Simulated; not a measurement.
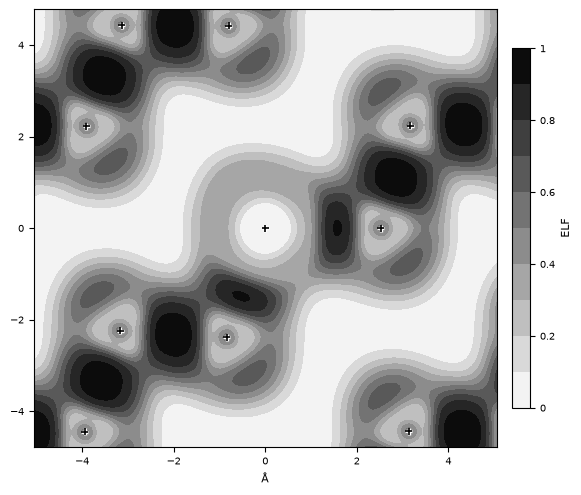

The ELF on a plane through atoms (crosses mark nuclei in the plane).

The calculation used DFT PBEsol, scalar-relativistic, plane waves, PAW.

Candidates:
A. Si31Sn (cell with a defect), a = 9.41 Å, b = 9.41 Å, c = 9.41 Å, α = 109.47°, β = 109.47°, γ = 109.47°. 
B. BeZn17O18 (cell with a defect), a = 7.65 Å, b = 7.65 Å, c = 7.65 Å, α = 78.63°, β = 78.63°, γ = 78.63°. 
C. Zr5Si6SnO24 (cell with a defect), a = 6.62 Å, b = 6.62 Å, c = 10.11 Å, α = 109.09°, β = 109.09°, γ = 90.00°. 

Which candidate gave the map?

Answer. Candidate A: Si31Sn on the (011̄) plane of the calculation cell, which holds Sn and Si. Si–Si (2.34 Å): the ELF peaks at about 0.95 between the atoms: localised, covalent bonding. Si–Sn (2.52 Å): the ELF peaks at about 0.90 in the valence shell of Si, 0.9 Å from its nucleus, and is about 0.75 at the midpoint.

Timing: 3 timed runs behind this (PBEsol relaxation; inputs of 32 to 36 atoms) took 13 to 39 s of wall time each, on 8 threads of Arm Neoverse V1. The hosts were shared, so the times are rough. The program was a development build.
